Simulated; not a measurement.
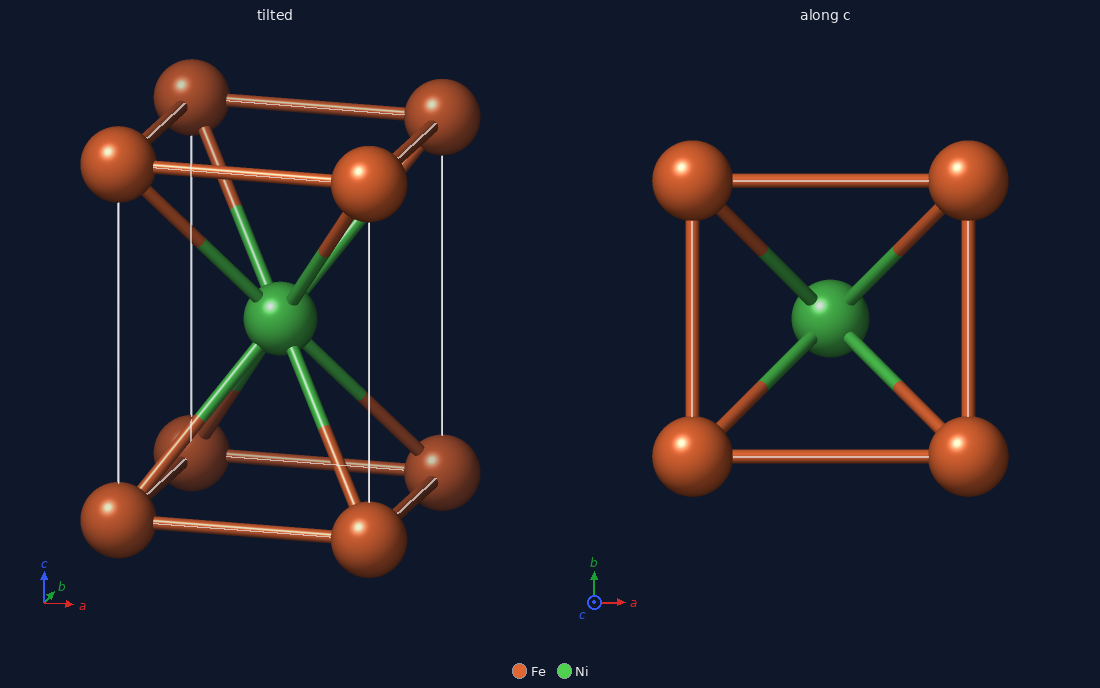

The image is a ball-and-stick drawing of a crystal, viewed slightly off an axis and along the c axis. Atoms at the boundary of the conventional unit cell (the box) are drawn once for each face, edge or corner they touch.

FeNi, CuAu (L1₀) type, space group P4/mmm (No. 123), a = 2.533 Å, b = 2.533 Å, c = 3.582 Å, α = 90.00°, β = 90.00°, γ = 90.00°. It goes back to a structure as deposited in the Crystallography Open Database. Earlier steps of the study may have refined or changed the cell and positions. An electronic-structure calculation with the program was run on it.

This one geometry was computed with an electronic-structure code (DFT, plane waves, PAW) at three levels of theory: LDA, PBE with spin-orbit coupling and PBE.

Which level gives the highest pressure at this volume, and what does that say about its equilibrium volume?

Answer. Highest: PBE with spin-orbit coupling (-3.0 GPa) and PBE (-3.0 GPa), which points to the largest equilibrium volume. Lowest, with the smallest volume: LDA (-19.7 GPa). Levels within 0.5 GPa of each other can't be told apart.

How does the band gap change with the level of theory?

Answer. All levels give a metal.

Collect the results in a table.

Answer.
| level | cutoff (eV) | k-mesh of the run's cell | gap (eV) | pressure (GPa) | absolute moment (μB/atom) |
| --- | --- | --- | --- | --- | --- |
| LDA | 420 | 14×14×10 | metal | -19.7 | 1.70 |
| PBE with spin-orbit coupling | 420 | 14×14×10 | metal | -3.0 | 1.78 |
| PBE | 420 | 14×14×10 | metal | -3.0 | 1.78 |

Gaps are taken on the k-mesh, the band path or extra points of each run.

Wall times with 2 atoms in the input: PBE single point, 3.1 s on 8 threads of Arm Neoverse V2; LDA single point, 6.9 s on 4 threads of Arm Neoverse V1; PBE single point with spin-orbit coupling, 8.7 s on 8 threads of Arm Neoverse V2. Launch command of the longest: `dft run input.yaml --threads 8 --pin off --max-ram 15360MiB --backend cpu --events-out ev --progress --plain --runs-dir out`. Each time covers all that its run computed. The hosts were shared, and the program was a development build.
